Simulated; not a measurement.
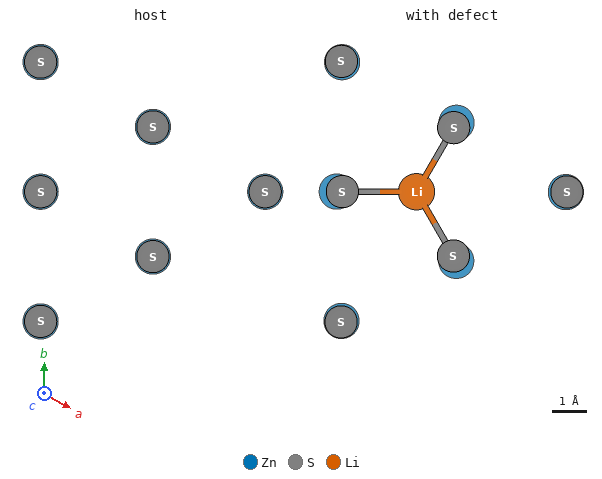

Left: perfect ZnS. Right: the same region with one point defect, after relaxing the atoms in a supercell of 48 sites. Style: ball-and-stick. Shown: the atoms within 4.6 Å of one point, in a slice 3.4 Å thick across the line of sight, along the c axis.

Level of theory: DFT PBE, scalar-relativistic, plane waves, PAW. Settings: plane-wave cutoff 420 eV; k-point mesh 2 × 2 × 2; occupations gaussian; smearing width 0.01 eV; mesh shifted by (0.5, 0.5, 0.5); collinear spin. The cell is small and the k-mesh coarse, so the numbers are rough. The axes drawn are those of the host's conventional cell.

Which defect is it?

Answer. An extra lithium atom is put between the host's atoms (an interstitial).

The charge state of the cell is 0.

How does the lattice respond?

Answer. The Li atom starts with 3 Zn at 2.49 Å, 6 S at 2.54 to 2.93 Å around its place and ends with 6 S at 2.47 to 2.94 Å, 3 Zn at 2.69 Å. Of the host's atoms, a zinc atom moves furthest from its site, by 0.17 Å. The Li atom itself moves about 0.07 Å from where it was put, the exact value depending on how a shift of the host is counted. Relaxing the atoms from the host's sites lowers the energy by 0.32 eV. At a tolerance of 0.02 Å the relaxed supercell has space group R3.

Wall times, where recorded: PBE single point (48 atoms), 40 s; PBE relaxation (49 atoms), 7.9 min. They ran on 4 threads of Arm Neoverse V1. Launch command: `dft run input.yaml --threads 4 --pin off --max-ram 6144MiB --backend cpu --events-out ev --progress --plain --runs-dir out`. This isn't a like-for-like benchmark. The machines were shared, so the times are rough. The program was a development build.
